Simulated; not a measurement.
# Run report: SrTa$_{2}$O$_{6}$, field-gradient calculation (part 1 of 2)

SrTa$_{2}$O$_{6}$ (36 atoms in the cell), computed with DFT, PBE, plane-wave PAW, default files, scalar-relativistic, no spin polarisation.

The structure derives from an entry of the Crystallography Open Database. Figures and captions count atoms from 1; the log counts them from 0 in places.

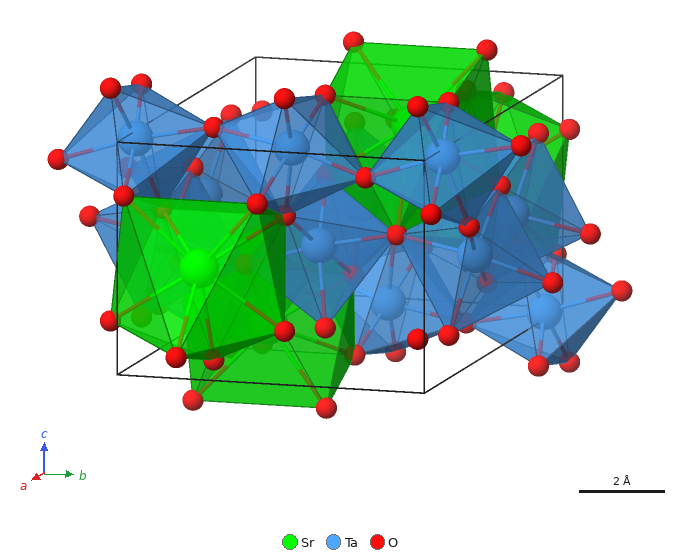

The structure (polyhedral view of the cell of the calculation, seen slightly off an axis; polyhedra are completed across the faces of the cell).

## Input
```yaml
crystal:
  lattice:
    - [11.013, 0.0, 0.0]
    - [0.0, 7.632, 0.0]
    - [0.0, 0.0, 5.621]
  atoms:
    - { symbol: Sr, position: [0.9613, 0.25, 0.4623] }
    - { symbol: Sr, position: [0.5387, 0.75, 0.9623] }
    - { symbol: Sr, position: [0.4613, 0.25, 0.0377] }
    - { symbol: Sr, position: [0.0387, 0.75, 0.5377] }
    - { symbol: Ta, position: [0.14259, 0.00421, 0.0362] }
    - { symbol: Ta, position: [0.35741, 0.99579, 0.5362] }
    - { symbol: Ta, position: [0.64259, 0.49579, 0.4638] }
    - { symbol: Ta, position: [0.85741, 0.50421, 0.9638] }
    - { symbol: Ta, position: [0.85741, 0.99579, 0.9638] }
    - { symbol: Ta, position: [0.64259, 0.00421, 0.4638] }
    - { symbol: Ta, position: [0.35741, 0.50421, 0.5362] }
    - { symbol: Ta, position: [0.14259, 0.49579, 0.0362] }
    - { symbol: O, position: [0.357, 0.25, 0.469] }
    - { symbol: O, position: [0.143, 0.75, 0.969] }
    - { symbol: O, position: [0.857, 0.25, 0.031] }
    - { symbol: O, position: [0.643, 0.75, 0.531] }
    - { symbol: O, position: [0.215, 0.549, 0.359] }
    - { symbol: O, position: [0.285, 0.451, 0.859] }
    - { symbol: O, position: [0.715, 0.951, 0.141] }
    - { symbol: O, position: [0.785, 0.049, 0.641] }
    - { symbol: O, position: [0.785, 0.451, 0.641] }
    - { symbol: O, position: [0.715, 0.549, 0.141] }
    - { symbol: O, position: [0.285, 0.049, 0.859] }
    - { symbol: O, position: [0.215, 0.951, 0.359] }
    - { symbol: O, position: [0.975, 0.533, 0.22] }
    - { symbol: O, position: [0.525, 0.467, 0.72] }
    - { symbol: O, position: [0.475, 0.967, 0.28] }
    - { symbol: O, position: [0.025, 0.033, 0.78] }
    - { symbol: O, position: [0.025, 0.467, 0.78] }
    - { symbol: O, position: [0.475, 0.533, 0.28] }
    - { symbol: O, position: [0.525, 0.033, 0.72] }
    - { symbol: O, position: [0.975, 0.967, 0.22] }
    - { symbol: O, position: [0.371, 0.75, 0.641] }
    - { symbol: O, position: [0.129, 0.25, 0.141] }
    - { symbol: O, position: [0.871, 0.75, 0.859] }
    - { symbol: O, position: [0.629, 0.25, 0.359] }
kpoints:
  mp_grid: { grid: [2, 3, 4] }
scf:
  occupations: { method: fermi_dirac, width: 0.02 }
hamiltonian:
  xc: pbe
  pseudopotentials: { kind: paw }
output:
  forces: true
  stress: true
  populations: true
  efg:
    quadrupole_moments_barn: { Sr: 0.305, Ta: 3.17, O: -0.02558 }
    contact_densities: true
```

Launched with:
```bash
dft run input.yaml --threads 1 --pin off --max-ram 3072MiB --backend cpu --events-out ev --progress --plain --runs-dir out
```

## Log
```
Sr, Ta: output.efg is read without spin–orbit coupling, which moves field gradients at and beside such atoms by some per cent and up to a factor of two; PAW files take it under magnetization.noncollinear and magnetization.spin_orbit
Engine: dft, x86_64-unknown-linux-gnu
Pseudopotentials: kind: paw
Pseudopotential: Sr, paw, valence charge 10, recommended cutoff 420 eV (normal), Sr.paw
Pseudopotential: Ta, paw, valence charge 13, recommended cutoff 420 eV (normal), Ta.paw
Pseudopotential: O, paw, valence charge 6, recommended cutoff 420 eV (normal), O.paw
Functional definition: PBE
  parameter kappa = 0.804
  parameter beta = 0.06672455060314922
  exchange = pbe_x(kappa = kappa, mu = beta*pi^2/3)
  correlation = pbe_c(beta = beta)
Crystal: 36 atoms, lattice volume = 472.452 Å³
Basis set: ecut = 420 eV, 9247 PW (Γ), exchange–correlation on 150×108×80 points (8 copies of the dense FFT grid, shifted against one another)
Bands: 180, of which v1, the nominal top of the filled ones, is band 144 counted from 1 (143 counted from 0)
Symmetry: 8 space group operations
Space group: Pnma (ITA 62), of the structure as read, at distance tolerance 7.8e-5 Å
k-points: 12 of 24
Non-local potential: Sr, projectors of the file, l = 0: 3, l = 1: 2, l = 2: 2
Non-local potential: Ta, projectors of the file, l = 0: 3, l = 1: 2, l = 2: 2, l = 3: 1
Non-local potential: O, projectors of the file, l = 0: 2, l = 1: 2, l = 2: 1
PAW form: soft (Blöchl's): semilocal exchange-correlation on the pseudo side does not see the compensation charge
PAW one-centre angular grid: Sr, 110 points (default); XC on 64 Gauss nodes
PAW one-centre angular grid: Ta, 590 points (default); XC on 64 Gauss nodes
PAW one-centre angular grid: O, 110 points (default); XC on 64 Gauss nodes
Initial density: superposition of atomic densities (neutral atoms: chi_scale 0, normalization atom), corrected by the library's trained network
Initial wavefunctions: pseudopotential atomic-orbital guess
Functional: x = pbe(κ = 0.804, μ = 0.2195149727645171), c = pbe(β = 0.06672455060314922)
SCF iter   1: F=—  HF=-107302.701282 eV  |F-HF|=—  |Δ(HF+E_count)|=         —  Δρ=2.75e-3  dr2=2.12e-2  ethr=1.77e-3  ⟨swp⟩=7.2  Hψ=9814  notcnv=0  defer=111
preconditioner: auto → Resta (q_TF=auto, 2.512 Å⁻¹)  ε∞=4.9  [insulator: Δε(μ)=3.455 eV  Ē_g=12.740 eV  σ=0.020 eV  W_gap=1.00  n_scr=126 (ndim 8)  ℏωp=25.1 eV  f_vac=0.053  D(μ)=0.00/eV (n_scr^D=0)  ε∞_Penn≈4.9]
SCF iter   2: F=—  HF=-107302.703275 eV  |F-HF|=—  |Δ(HF+E_count)|=   1.99e-3  Δρ=1.37e-3  dr2=4.01e-3  ethr=7.36e-6  ⟨swp⟩=3.0  Hψ=4330  notcnv=0  defer=373
SCF iter   3: F=—  HF=-107302.705030 eV  |F-HF|=—  |Δ(HF+E_count)|=   1.75e-3  Δρ=6.47e-4  dr2=1.33e-3  ethr=1.39e-6  ⟨swp⟩=2.0  Hψ=2630  notcnv=0  defer=373
SCF iter   4: F=—  HF=-107302.705742 eV  |F-HF|=—  |Δ(HF+E_count)|=   7.13e-4  Δρ=1.21e-4  dr2=5.72e-5  ethr=4.61e-7  ⟨swp⟩=2.0  Hψ=2841  notcnv=0  defer=373
SCF iter   5: F=—  HF=-107302.705536 eV  |F-HF|=—  |Δ(HF+E_count)|=   2.06e-4  Δρ=4.92e-5  dr2=1.12e-5  ethr=1.99e-8  ⟨swp⟩=2.0  Hψ=2982  notcnv=0  defer=373
SCF iter   6: F=—  HF=-107302.705542 eV  |F-HF|=—  |Δ(HF+E_count)|=   6.02e-6  Δρ=4.41e-5  dr2=7.75e-6  ethr=3.88e-9  ⟨swp⟩=2.0  Hψ=3080  notcnv=0  defer=373
SCF iter   7: F=—  HF=-107302.705541 eV  |F-HF|=—  |Δ(HF+E_count)|=   1.19e-6  Δρ=8.03e-6  dr2=2.74e-7  ethr=2.69e-9  ⟨swp⟩=2.0  Hψ=2989  notcnv=0  defer=373
SCF iter   8: F=-107302.705541 eV  HF=-107302.705541 eV  |F-HF|=5.89e-9  |Δ(HF+E_count)|=   2.40e-7  Δρ=1.62e-6  dr2=1.49e-8  ethr=3.47e-11  ⟨swp⟩=14.1  Hψ=11312  notcnv=0
SCF 1 converged in 8 iterations: F = -107302.705541 eV  dr2 = 1.49e-8
  greatest PAW one-centre occupation: 0.999 electrons in one spin orbital (limit 2), on the Ta atom at site 10 (counted from 0), in its partial waves of l = 0
```

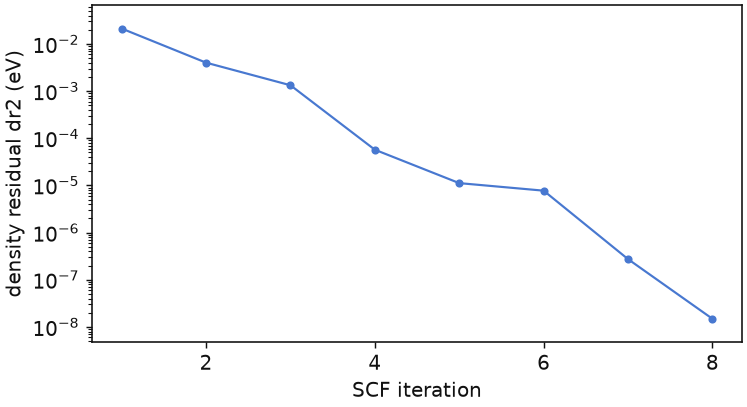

Convergence of the self-consistent field: density residual dr2 against the SCF iteration. The residual falls at every step.

```
SCF converged after 8 iterations
Free energy (F): -107302.705541 eV
Harris-Foulkes:  -107302.705541 eV  (|F-HF|=5.89e-9)
Internal energy: -107302.705541 eV  (E = F + TS)
E sigma→0 (E₀):  -107302.705541 eV
Fermi energy:    10.096286 eV
--- Per-component energies (eV) ---
  E_band       = -1967.637416
  E_kinetic    = 8114.732003
  E_local      = -18620.142909  (includes V_loc(G=0)·N_el)
  E_nonlocal   = 2075.623323
  E_hartree    = 6468.567472
  E_xc         = -4216.684501
  E_vxc        = -4545.748226  (∫ρ·V_xc dr)
  E_paw        = -81750.614816  (= ΣΔE_a)
  E_vpaw       = -1929.293882  (= ΣTr[D̂ρ^β])
  E_aug_tail   = 0.059569  (compensation charges beyond the density's cutoff)
  E_ewald      = -19374.245682
  E_smearing   = -0.000000  (= −TS)
  E_closure    = -0.000000  (closes the sum)
  Σ components = -107302.705541   (vs F -107302.705541, Δ=0.00e0)
--- Forces (eV/Å), atoms counted from 1 ---
  atom   1  Sr    -0.01759903     0.00000000    -0.02028957
  atom   2  Sr     0.01759903     0.00000000    -0.02028957
  atom   3  Sr    -0.01759903     0.00000000     0.02028957
  atom   4  Sr     0.01759903     0.00000000     0.02028957
  atom   5  Ta    -0.36597659    -0.01264201     0.05915256
  atom   6  Ta     0.36597659     0.01264201     0.05915256
  atom   7  Ta    -0.36597659     0.01264201    -0.05915256
  atom   8  Ta     0.36597659    -0.01264201    -0.05915256
  atom   9  Ta     0.36597659     0.01264201    -0.05915256
  atom  10  Ta    -0.36597659    -0.01264201    -0.05915256
  atom  11  Ta     0.36597659    -0.01264201     0.05915256
  atom  12  Ta    -0.36597659     0.01264201     0.05915256
  atom  13  O     -0.22847469     0.00000000     0.05889151
  atom  14  O      0.22847469     0.00000000     0.05889151
  atom  15  O     -0.22847469     0.00000000    -0.05889151
  atom  16  O      0.22847469     0.00000000    -0.05889151
  atom  17  O     -0.43659527     0.17068115    -0.08679493
  atom  18  O      0.43659527    -0.17068115    -0.08679493
  atom  19  O     -0.43659527    -0.17068115     0.08679493
  atom  20  O      0.43659527     0.17068115     0.08679493
  atom  21  O      0.43659527    -0.17068115     0.08679493
  atom  22  O     -0.43659527     0.17068115     0.08679493
  atom  23  O      0.43659527     0.17068115    -0.08679493
  atom  24  O     -0.43659527    -0.17068115    -0.08679493
  atom  25  O      0.07049535     0.13440078     0.20292888
  atom  26  O     -0.07049535    -0.13440078     0.20292888
  atom  27  O      0.07049535    -0.13440078    -0.20292888
  atom  28  O     -0.07049535     0.13440078    -0.20292888
  atom  29  O     -0.07049535    -0.13440078    -0.20292888
  atom  30  O      0.07049535     0.13440078    -0.20292888
  atom  31  O     -0.07049535     0.13440078     0.20292888
  atom  32  O      0.07049535    -0.13440078     0.20292888
  atom  33  O     -0.03893569     0.00000000     0.11837862
  atom  34  O      0.03893569     0.00000000     0.11837862
  atom  35  O     -0.03893569     0.00000000    -0.11837862
  atom  36  O      0.03893569     0.00000000    -0.11837862
  max |Σ_I F_I| component: 2.78e-17 eV/Å
--- Stress (GPa, compression-positive) ---
        6.647383       0.000000       0.000000
        0.000000       5.279663       0.000000
        0.000000       0.000000       5.102631
  P = ⅓ Tr σ = 5.6766 GPa (56.766 kbar)
--- PAW observables at the nuclei: V_zz in 10²¹ V/m², potentials from the cell's mean, atoms counted from 1 ---
  atom   1  Sr V_zz =    +7.256263   η = 0.0621   by run symmetry: allowed   C_q = +53.5140 MHz
            electrostatic potential = -5513.187175 V   contact ρ = 401062.348533 e/Å³
  atom   2  Sr V_zz =    +7.256263   η = 0.0621   by run symmetry: allowed   C_q = +53.5140 MHz
            electrostatic potential = -5513.187175 V   contact ρ = 401062.348533 e/Å³
  atom   3  Sr V_zz =    +7.256263   η = 0.0621   by run symmetry: allowed   C_q = +53.5140 MHz
            electrostatic potential = -5513.187175 V   contact ρ = 401062.348533 e/Å³
  atom   4  Sr V_zz =    +7.256263   η = 0.0621   by run symmetry: allowed   C_q = +53.5140 MHz
            electrostatic potential = -5513.187175 V   contact ρ = 401062.348533 e/Å³
  atom   5  Ta V_zz =    -9.901137   η = 0.2764   by run symmetry: allowed   C_q = -758.9247 MHz
            electrostatic potential = -14487.829058 V   contact ρ = 8154543.833871 e/Å³
  atom   6  Ta V_zz =    -9.901137   η = 0.2764   by run symmetry: allowed   C_q = -758.9247 MHz
            electrostatic potential = -14487.829058 V   contact ρ = 8154543.833871 e/Å³
  atom   7  Ta V_zz =    -9.901137   η = 0.2764   by run symmetry: allowed   C_q = -758.9247 MHz
            electrostatic potential = -14487.829058 V   contact ρ = 8154543.833871 e/Å³
  atom   8  Ta V_zz =    -9.901137   η = 0.2764   by run symmetry: allowed   C_q = -758.9247 MHz
            electrostatic potential = -14487.829058 V   contact ρ = 8154543.833871 e/Å³
  atom   9  Ta V_zz =    -9.901137   η = 0.2764   by run symmetry: allowed   C_q = -758.9247 MHz
            electrostatic potential = -14487.829058 V   contact ρ = 8154543.833871 e/Å³
  atom  10  Ta V_zz =    -9.901137   η = 0.2764   by run symmetry: allowed   C_q = -758.9247 MHz
            electrostatic potential = -14487.829058 V   contact ρ = 8154543.833871 e/Å³
  atom  11  Ta V_zz =    -9.901137   η = 0.2764   by run symmetry: allowed   C_q = -758.9247 MHz
            electrostatic potential = -14487.829058 V   contact ρ = 8154543.833871 e/Å³
  atom  12  Ta V_zz =    -9.901137   η = 0.2764   by run symmetry: allowed   C_q = -758.9247 MHz
            electrostatic potential = -14487.829058 V   contact ρ = 8154543.833871 e/Å³
  atom  13  O  V_zz =    -1.789859   η = 0.5087   by run symmetry: allowed   C_q = +1.1071 MHz
            electrostatic potential = -626.941976 V   contact ρ = 2156.867041 e/Å³
  atom  14  O  V_zz =    -1.789859   η = 0.5087   by run symmetry: allowed   C_q = +1.1071 MHz
            electrostatic potential = -626.941976 V   contact ρ = 2156.867041 e/Å³
  atom  15  O  V_zz =    -1.789859   η = 0.5087   by run symmetry: allowed   C_q = +1.1071 MHz
            electrostatic potential = -626.941976 V   contact ρ = 2156.867041 e/Å³
  atom  16  O  V_zz =    -1.789859   η = 0.5087   by run symmetry: allowed   C_q = +1.1071 MHz
            electrostatic potential = -626.941976 V   contact ρ = 2156.867041 e/Å³
  atom  17  O  V_zz =    -2.049779   η = 0.5477   by run symmetry: allowed   C_q = +1.2678 MHz
            electrostatic potential = -626.585656 V   contact ρ = 2156.952427 e/Å³
  atom  18  O  V_zz =    -2.049779   η = 0.5477   by run symmetry: allowed   C_q = +1.2678 MHz
            electrostatic potential = -626.585656 V   contact ρ = 2156.952427 e/Å³
  atom  19  O  V_zz =    -2.049779   η = 0.5477   by run symmetry: allowed   C_q = +1.2678 MHz
            electrostatic potential = -626.585656 V   contact ρ = 2156.952427 e/Å³
  atom  20  O  V_zz =    -2.049779   η = 0.5477   by run symmetry: allowed   C_q = +1.2678 MHz
            electrostatic potential = -626.585656 V   contact ρ = 2156.952427 e/Å³
  atom  21  O  V_zz =    -2.049779   η = 0.5477   by run symmetry: allowed   C_q = +1.2678 MHz
            electrostatic potential = -626.585656 V   contact ρ = 2156.952427 e/Å³
  atom  22  O  V_zz =    -2.049779   η = 0.5477   by run symmetry: allowed   C_q = +1.2678 MHz
            electrostatic potential = -626.585656 V   contact ρ = 2156.952427 e/Å³
  atom  23  O  V_zz =    -2.049779   η = 0.5477   by run symmetry: allowed   C_q = +1.2678 MHz
            electrostatic potential = -626.585656 V   contact ρ = 2156.952427 e/Å³
  atom  24  O  V_zz =    -2.049779   η = 0.5477   by run symmetry: allowed   C_q = +1.2678 MHz
            electrostatic potential = -626.585656 V   contact ρ = 2156.952427 e/Å³
  atom  25  O  V_zz =    -1.334684   η = 0.6165   by run symmetry: allowed   C_q = +0.8255 MHz
            electrostatic potential = -626.890201 V   contact ρ = 2156.909374 e/Å³
  atom  26  O  V_zz =    -1.334684   η = 0.6165   by run symmetry: allowed   C_q = +0.8255 MHz
            electrostatic potential = -626.890201 V   contact ρ = 2156.909374 e/Å³
  atom  27  O  V_zz =    -1.334684   η = 0.6165   by run symmetry: allowed   C_q = +0.8255 MHz
            electrostatic potential = -626.890201 V   contact ρ = 2156.909374 e/Å³
  atom  28  O  V_zz =    -1.334684   η = 0.6165   by run symmetry: allowed   C_q = +0.8255 MHz
            electrostatic potential = -626.890201 V   contact ρ = 2156.909374 e/Å³
  atom  29  O  V_zz =    -1.334684   η = 0.6165   by run symmetry: allowed   C_q = +0.8255 MHz
            electrostatic potential = -626.890201 V   contact ρ = 2156.909374 e/Å³
  atom  30  O  V_zz =    -1.334684   η = 0.6165   by run symmetry: allowed   C_q = +0.8255 MHz
            electrostatic potential = -626.890201 V   contact ρ = 2156.909374 e/Å³
  atom  31  O  V_zz =    -1.334684   η = 0.6165   by run symmetry: allowed   C_q = +0.8255 MHz
            electrostatic potential = -626.890201 V   contact ρ = 2156.909374 e/Å³
  atom  32  O  V_zz =    -1.334684   η = 0.6165   by run symmetry: allowed   C_q = +0.8255 MHz
```

Cost: the run behind this (36 atoms in its input) took 35 s of wall time on one thread of AMD EPYC 9R45 (Zen 5). The host was shared, and the program was a development build.
